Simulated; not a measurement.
**ZrC: 8 runs along one coordinate**

System: ZrC (I4mm, 2 atoms in the cell).
Method: DFT PBE, scalar-relativistic, plane waves, PAW, no spin polarisation.

The 8 runs differ only in the geometry, by a shift of atoms along one path in a fixed cell. The shift s is measured from run 5: C2 moves along the Cartesian direction (0.00, 0.00, −1.00). The structure derives from an entry of the Crystallography Open Database.

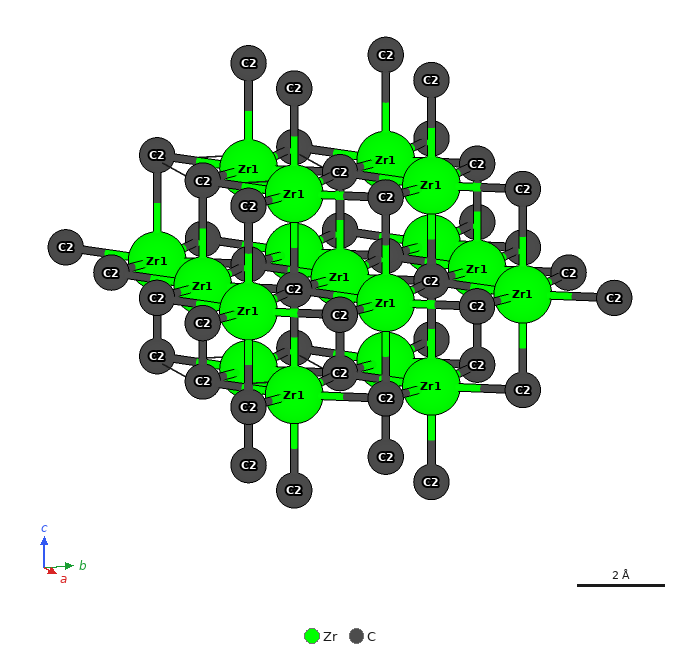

Figure 1. The structure of run 5 (ball-and-stick view of the cell 2 times as large as that of the calculation, set on its symmetry axes, repeated 2 × 2 × 1, seen slightly off an axis; bonded neighbours outside the cell are drawn too; atoms are numbered from 1 in the order of the input).

### Input of run 5
```yaml
crystal:
  lattice:
    - [0.0, 2.35021, 2.35021]
    - [2.35021, 0.0, 2.35021]
    - [2.35021, 2.35021, 0.0]
  atoms:
    - { symbol: Zr, position: [0.5, 0.5, 0.5] }
    - { symbol: C, position: [-0.0239340314, -0.0239340314, 0.0239340314] }
basis:
  ecutwfc: 420
kpoints:
  mp_grid: { grid: [18, 18, 18] }
hamiltonian:
  xc: pbe
scf:
  occupations: { method: gaussian, width: 0.15 }
output:
  forces: true
  stress: true
  eigenvalues: true
```

Run 6 differs from it as follows:
```diff
-    - { symbol: C, position: [-0.0239340314, -0.0239340314, 0.0239340314] }
+    - { symbol: C, position: [-0.0398900524, -0.0398900524, 0.0398900524] }
```

### Results, with one run withheld

| run | shift s of C2 (Å) | free energy per atom, from the lowest run given (meV) | pressure (GPa) | force along the path (eV/Å) |
| --- | --- | --- | --- | --- |
| 1 | −0.4125 | 176.75 | 8.86 | 2.823 |
| 2 | −0.2625 | 36.43 | 2.98 | 1.065 |
| 3 | −0.0750 | 0.00 | 1.30 | −0.261 |
| 4 | −0.0375 | 7.29 | 1.63 | −0.514 |
| 5 | 0.0000 | 19.30 | 2.18 | −0.771 |
| 6 | 0.0750 | ? | ? | ? |
| 7 | 0.1125 | 90.09 | 5.35 | −1.836 |
| 8 | 0.1500 | 128.79 | 6.95 | −2.301 |

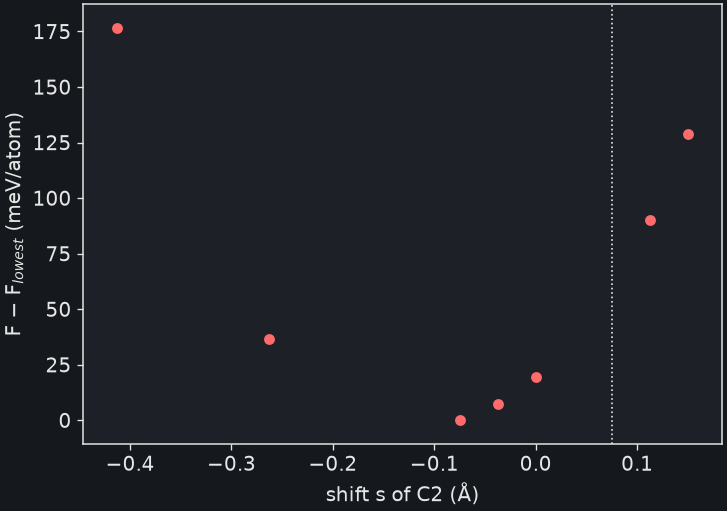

Figure 2. Free energy per atom of the runs given; the dotted line marks run 6.

What should run 6 give?

A cubic polynomial in the coordinate, fitted to the 7 runs given, misses them by at most 2.76 meV per atom. With x = s + 0.0750, it reads F = −2.0911 + 160.4 x + 1915.5 x² − 375.78 x³ (meV per atom). At run 6 it gives 63.80 meV per atom, and the run itself gives 59.64. The slope of the fit gives a force −dF/ds of −1.419 eV/Å along the path (summed over the atoms that move), and the printed forces give −1.421 eV/Å. The fit has its minimum at s = −0.1164 Å.

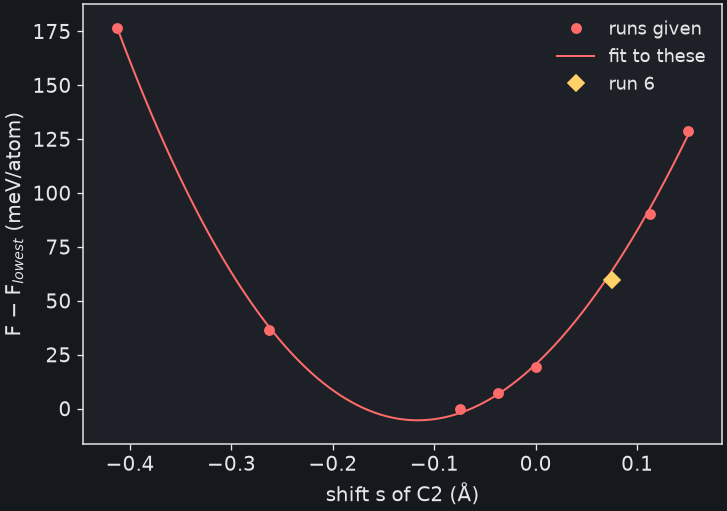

Figure 3. The fit and the withheld run.

### Output, shortened to warnings, some set-up lines, iterations and results (run 6)
```
Basis set: ecut = 420 eV, 531 PW (Γ), exchange–correlation on 48×48×48 points (8 copies of the dense FFT grid, shifted against one another)
Symmetry: 8 space group operations
k-points: 480 of 5832 (time reversal used)
Initial density: superposition of atomic densities (neutral atoms: chi_scale 0, normalization atom), corrected by the library's trained network
[...]
SCF iter   1: F=—  HF=-4436.373170 eV  |F-HF|=—  |Δ(HF+E_count)|=         —  Δρ=2.35e-3  dr2=1.36e-3  ethr=1.77e-3  ⟨swp⟩=5.0  Hψ=28906  notcnv=0
SCF iter   2: F=—  HF=-4436.372729 eV  |F-HF|=—  |Δ(HF+E_count)|=   4.41e-4  Δρ=1.41e-3  dr2=5.44e-4  ethr=8.53e-6  ⟨swp⟩=2.3  Hψ=11702  notcnv=0
SCF iter   3: F=—  HF=-4436.372658 eV  |F-HF|=—  |Δ(HF+E_count)|=   7.11e-5  Δρ=3.57e-4  dr2=3.27e-5  ethr=3.40e-6  ⟨swp⟩=2.0  Hψ=7347  notcnv=0
SCF iter   4: F=—  HF=-4436.372646 eV  |F-HF|=—  |Δ(HF+E_count)|=   1.16e-5  Δρ=1.18e-4  dr2=2.88e-6  ethr=2.04e-7  ⟨swp⟩=2.7  Hψ=9406  notcnv=0
SCF iter   5: F=—  HF=-4436.372646 eV  |F-HF|=—  |Δ(HF+E_count)|=   5.52e-7  Δρ=2.56e-5  dr2=1.25e-7  ethr=1.80e-8  ⟨swp⟩=2.0  Hψ=9590  notcnv=0
SCF iter   6: F=-4436.372646 eV  HF=-4436.372646 eV  |F-HF|=1.40e-8  |Δ(HF+E_count)|=   1.93e-8  Δρ=1.00e-5  dr2=2.00e-8  ethr=6.25e-10  ⟨swp⟩=4.1  Hψ=17801  notcnv=0
SCF 1 converged in 6 iterations: F = -4436.372646 eV  dr2 = 2.00e-8
SCF converged after 6 iterations
Free energy (F): -4436.372646 eV
Harris-Foulkes:  -4436.372646 eV  (|F-HF|=1.40e-8)
Internal energy: -4436.370824 eV  (E = F + TS)
E sigma→0 (E₀):  -4436.371735 eV
Entropy (-TS):   -0.001822 eV (-0.911 meV/atom)
Fermi energy:    14.940621 eV
--- Per-component energies (eV) ---
  E_band       = -48.787238
  E_kinetic    = 423.365594
  E_local      = -599.240813  (includes V_loc(G=0)·N_el)
  E_nonlocal   = 104.589059
  E_hartree    = 180.529863
  E_xc         = -211.630975
  E_vxc        = -253.034937  (∫ρ·V_xc dr)
  E_paw        = -3052.090787  (= ΣΔE_a)
  E_vpaw       = -85.523610  (= ΣTr[D̂ρ^β])
  E_aug_tail   = 0.000031  (compensation charges beyond the density's cutoff)
  E_ewald      = -1281.892796
  E_smearing   = -0.001822  (= −TS)
  E_closure    = 0.000000  (closes the sum)
  Σ components = -4436.372646   (vs F -4436.372646, Δ=0.00e0)
--- Forces (eV/Å), atoms counted from 1 ---
  atom   1  Zr     0.00000000     0.00000000    -1.42084170
  atom   2  C      0.00000000    -0.00000000     1.42075835
  max |Σ_I F_I| component: 8.33e-5 eV/Å
--- Stress (GPa, compression-positive) ---
        0.811864       0.000000       0.000000
        0.000000       0.811864       0.000000
        0.000000       0.000000      10.444689
  P = ⅓ Tr σ = 4.0228 GPa (40.228 kbar)
```

Timing: 8 timed runs behind this (PBE single point; inputs of 2 atoms) took 4.5 to 4.9 s of wall time each (median 4.7 s), on one thread (processor not recorded). The program was a development build.
